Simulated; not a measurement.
## Geometry relaxation of SrTiO3 (part 2 of 2)

Continued. System: SrTiO3 (Pm-3m, 5 atoms in the cell). Method: DFT r2SCAN+U, scalar-relativistic, plane waves, PAW, Ueff = 4 eV on Ti d, no spin polarisation; cutoff 500 eV, 6×6×6 k-mesh, Gaussian smearing of 0.02 eV. The structure derives from a Materials Project entry. It belongs to a series of runs on one base structure; here: relaxed at -3 GPa.

```
basis re-selected at this cell: Δ(F+E_penalty+E_count) = +2.991e-4 eV, ΔP = +0.003 GPa vs the last step (what re-selecting the basis moved, of the pressure what is left beyond the Pulay correction that the steps carried, after the strain that the cell walked since its last selection, with what the two solves' SCF thresholds leave and, on support functions, any second-order correction that the steps lacked; it is no measure of the basis error at this ecutwfc). This SCF's stress stands 5.90e-3 GPa from its target on what of the cell is left free (relax.cell.stress_tol is 8.00e-2 GPa) and its largest allowed force component is 2.90e-29 eV/Å (relax.f_tol is 8.00e-3 eV/Å): within both
SCF converged after 5 iterations
Free energy (F): -7771.329911 eV
Harris-Foulkes:  -7771.329911 eV  (|F-HF|=3.27e-11)
Internal energy: -7771.329911 eV  (E = F + TS)
E sigma→0 (E₀):  -7771.329911 eV
Fermi energy:    10.834567 eV
--- Per-component energies (eV) ---
  E_band       = -258.397880
  E_kinetic    = 1048.885708
  E_local      = -2409.085222  (includes V_loc(G=0)·N_el)
  E_nonlocal   = 342.726186
  E_hartree    = 838.664255
  E_xc         = -481.298375
  E_vxc        = -633.846900  (∫ρ·V_xc dr)
  E_hubbard    = 3.256759  (on-site DFT+U / exact-exchange correction)
  E_vhub       = 2.284015  (the Hubbard potential's part of the band-sum identity)
  E_paw        = -4248.194659  (= ΣΔE_a)
  E_vpaw       = -325.808491  (= ΣTr[D̂ρ^β])
  E_aug_tail   = 0.003233  (compensation charges beyond the density's cutoff)
  E_vtau       = 39.115237  (kinetic-family band-sum trace: ∫τ·v_τ [+ j·A + Jᵃ·Aᵃ] dr)
  E_ewald      = -2865.792479
  E_core_change = -0.495316  (= ΣΔE_core)
  E_smearing   = -0.000000  (= −TS)
  E_closure    = 0.000000  (closes the sum)
  Σ components = -7771.329911   (vs F -7771.329911, Δ=0.00e0)
--- Forces (eV/Å), atoms counted from 1 ---
  atom   1  Sr    -0.00000000    -0.00000000    -0.00000000
  atom   2  Ti     0.00000000    -0.00000000     0.00000000
  atom   3  O      0.00000000     0.00000000     0.00000000
  atom   4  O     -0.00000000     0.00000000    -0.00000000
  atom   5  O      0.00000000    -0.00000000    -0.00000000
  max |Σ_I F_I| component: 4.44e-29 eV/Å
--- Stress (GPa, compression-positive) ---
       -2.994100       0.000000       0.000000
        0.000000      -2.994100      -0.000000
        0.000000      -0.000000      -2.994100
  P = ⅓ Tr σ = -2.9941 GPa (-29.941 kbar)
--- Band table (eV; the first three rows and the last of 20) ---
  k-point 0: bands = ["-50.4330", "-25.5403", "-25.5403", "-25.5403", "-24.4071", "-8.9273", "-7.8659", "-7.8659", "-5.7795", "-5.7795", "-5.7795", "6.4757", "6.4757", "6.4757", "8.2798", "8.2798", "8.2798", "9.0268", "9.0268", "9.0268", "12.2033", "12.2033", "12.2033", "13.6635", "13.6635"]
  k-point 1: bands = ["-50.4327", "-25.5568", "-25.5397", "-25.5397", "-24.3998", "-8.9184", "-7.8709", "-7.8585", "-5.7671", "-5.7671", "-5.6461", "6.1271", "6.4783", "6.4783", "8.0237", "8.0237", "8.0692", "8.3110", "8.8929", "8.8929", "12.2347", "12.6430", "12.6430", "13.6771", "14.4114"]
  k-point 2: bands = ["-50.4317", "-25.5898", "-25.5385", "-25.5385", "-24.3855", "-8.9650", "-7.8437", "-7.7723", "-5.7422", "-5.7422", "-5.4138", "5.4029", "6.4956", "6.4956", "7.3553", "7.5472", "7.5472", "7.6961", "8.7133", "8.7133", "12.2994", "13.4138", "13.4138", "13.6962", "15.4836"]
  k-point 19: bands = ["-50.4299", "-25.5943", "-25.5943", "-25.5943", "-24.3531", "-7.6539", "-7.6539", "-7.6539", "-5.9974", "-5.9974", "-5.9974", "4.6081", "5.2411", "5.2411", "5.9327", "5.9327", "5.9327", "9.4659", "9.4659", "9.4659", "14.3093", "14.3093", "14.3093", "16.9533", "16.9533"]
Occupation matrices written to [file]
--- Relaxed structure (3 steps of the walk, 3 accepted, 1 SCFs on fresh bases) ---
  F+E_penalty+E_count = -7771.32991072 eV   max|allowed force component| = 2.898e-29 eV/Å   (the final SCF, on the basis selected at the relaxed cell)
  cell:  # Å, volume = 61.1518 Å³
    - [3.939760234973366, 6.419766481290787e-35, -3.5308715647099323e-34]
    - [6.419766481290787e-35, 3.939760234973366, 0.0]
    - [0.0, 0.0, 3.939760234973366]
  atoms:
    - { symbol: Sr, position: [1.7395720001688377e-36, -7.544749631742125e-37, -1.0778213756983719e-37] }
    - { symbol: Ti, position: [0.49999999999999994, 0.49999999999999994, 0.49999999999999994] }
    - { symbol: O, position: [0.49999999999999994, 2.282445266765453e-37, 0.49999999999999994] }
    - { symbol: O, position: [0.49999999999999994, 0.49999999999999994, -1.268025148487612e-38] }
    - { symbol: O, position: [-2.89268236973238e-37, 0.49999999999999994, 0.49999999999999994] }
```

## Trajectory as extended XYZ (Å, eV, eV/Å), 4 frames, from step=1 to step=4
```
5
Lattice="3.9553 0.0000 0.0000 0.0000 3.9553 0.0000 0.0000 0.0000 3.9553" Properties=species:S:1:pos:R:3:forces:R:3 step=1 energy=-7771.31171 pressure_GPa=-4.99
Sr    0.0000    0.0000    0.0000    0.0000   0.0000   0.0000
Ti    1.9777    1.9777    1.9777    0.0000   0.0000   0.0000
O     1.9777    0.0000    1.9777    0.0000   0.0000   0.0000
O     1.9777    1.9777    0.0000    0.0000   0.0000   0.0000
O     0.0000    1.9777    1.9777    0.0000   0.0000   0.0000
5
Lattice="3.9407 0.0000 0.0000 0.0000 3.9407 0.0000 0.0000 0.0000 3.9407" Properties=species:S:1:pos:R:3:forces:R:3 step=2 energy=-7771.32932 pressure_GPa=-3.13
Sr    0.0000    0.0000    0.0000    0.0000   0.0000   0.0000
Ti    1.9704    1.9704    1.9704    0.0000   0.0000   0.0000
O     1.9704    0.0000    1.9704    0.0000   0.0000   0.0000
O     1.9704    1.9704    0.0000    0.0000   0.0000   0.0000
O     0.0000    1.9704    1.9704    0.0000   0.0000   0.0000
5
Lattice="3.9398 0.0000 0.0000 0.0000 3.9398 0.0000 0.0000 0.0000 3.9398" Properties=species:S:1:pos:R:3:forces:R:3 step=3 energy=-7771.33021 pressure_GPa=-3.00
Sr    0.0000    0.0000    0.0000    0.0000   0.0000   0.0000
Ti    1.9699    1.9699    1.9699    0.0000   0.0000   0.0000
O     1.9699    0.0000    1.9699    0.0000   0.0000   0.0000
O     1.9699    1.9699    0.0000    0.0000   0.0000   0.0000
O     0.0000    1.9699    1.9699    0.0000   0.0000   0.0000
5
Lattice="3.9398 0.0000 0.0000 0.0000 3.9398 0.0000 0.0000 0.0000 3.9398" Properties=species:S:1:pos:R:3:forces:R:3 step=4 energy=-7771.32991 pressure_GPa=-2.99
Sr    0.0000    0.0000    0.0000    0.0000   0.0000   0.0000
Ti    1.9699    1.9699    1.9699    0.0000   0.0000   0.0000
O     1.9699    0.0000    1.9699    0.0000   0.0000   0.0000
O     1.9699    1.9699    0.0000    0.0000   0.0000   0.0000
O     0.0000    1.9699    1.9699    0.0000   0.0000   0.0000
```

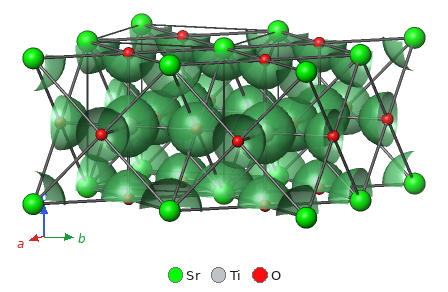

*Isosurface of the valence charge density (pseudo) at 1 e/Å³ (green), seen slightly off an axis. Sticks mark near contacts. The outline is the cell set on symmetry axes.*

At this value the density breaks into separate islands; it holds about 70 % of the electrons treated as valence (semicore included). It is pinched off along the Ti–O (1.97 Å) and Sr–O (2.79 Å) contacts. On the grid the lowest density along these lines, outside the cores, is 0.68 e/Å³ (Ti–O, 1.97 Å) and 0.13 e/Å³ (Sr–O, 2.79 Å). In a PAW calculation such maps are meaningful between the atoms, not at the nuclei.

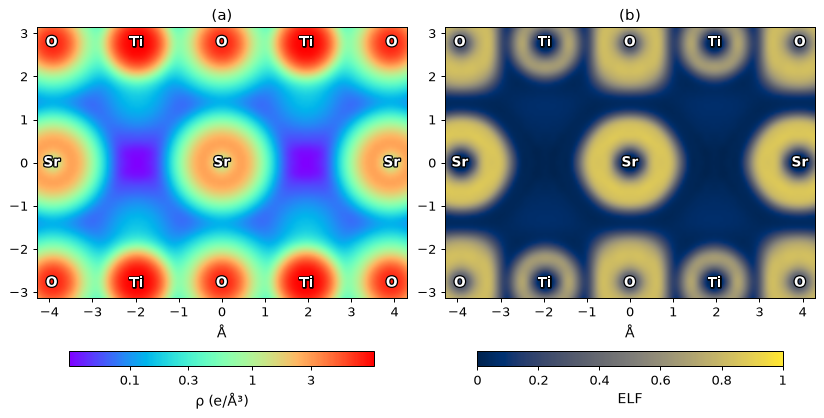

*(a) valence charge density (pseudo); (b) electron localisation function on the (011) plane of the conventional cell.*

The section cuts through Sr, Ti and O sites. Ti–O (1.97 Å): the density is about 0.68 e/Å³ at the midpoint; the ELF is about 0.20 at the midpoint. Sr–O (2.79 Å): ρ at the midpoint is about 0.14 e/Å³; the ELF is about 0.05 at the midpoint, which marks a largely ionic contact. Away from the nuclei the density in this plane falls to 0.03 e/Å³ at its lowest. The strong features right at Sr and Ti lie inside the PAW spheres (semicore, d or f shells) and say nothing about bonding.

The run was set up as follows.

## Input file
```yaml
crystal:
  lattice:
    - [3.9553178978, 0.0, 0.0]
    - [0.0, 3.9553178978, 0.0]
    - [0.0, 0.0, 3.9553178978]
  atoms:
    - { symbol: Sr, position: [0.0, 0.0, 0.0] }
    - { symbol: Ti, position: [0.5, 0.5, 0.5] }
    - { symbol: O, position: [0.5, 0.0, 0.5] }
    - { symbol: O, position: [0.5, 0.5, 0.0] }
    - { symbol: O, position: [0.0, 0.5, 0.5] }
basis:
  ecutwfc: 500
kpoints:
  mp_grid: { grid: [6, 6, 6] }
hamiltonian:
  xc: r2scan
  hubbard: { sites: [{ species: Ti, l: d, u_eff: 4.0 }] }
scf:
  occupations: { method: gaussian, width: 0.02 }
output:
  forces: true
  stress: true
  eigenvalues: true
  write_density: true
  write_potential: true
  elf: true
  volumetric_format: npy
relax:
  adjacent_minimum: "off"
  f_tol: 0.008
  max_steps: 50
  cell: { stress_tol: 0.08, p_target: -3.0 }
```

Run as:
```bash
dft run input.yaml --threads 1 --pin off --max-ram 2560MiB --backend cpu --events-out ev --progress --plain --runs-dir out
```

## Key numbers

```tsv
quantity	value
outcome	converged
space group (tolerance 0.01 Å)	Pm-3m (221)
electrons treated	40
free energy	−7771.3299 eV
Fermi energy	10.835 eV
gap on the k-point mesh	2.74 eV
pressure	−2.99 GPa
final volume	61.15 Å³
largest force (length of the vector) at the end	under 0.001 eV/Å
final cell	a = 3.940 Å, b = 3.940 Å, c = 3.940 Å, α = 90.00°, β = 90.00°, γ = 90.00°
hardware	1 thread of Intel Xeon (Sapphire Rapids), 32 GiB of memory available, shared host
wall time	19 s
peak memory	0.57 GiB
```
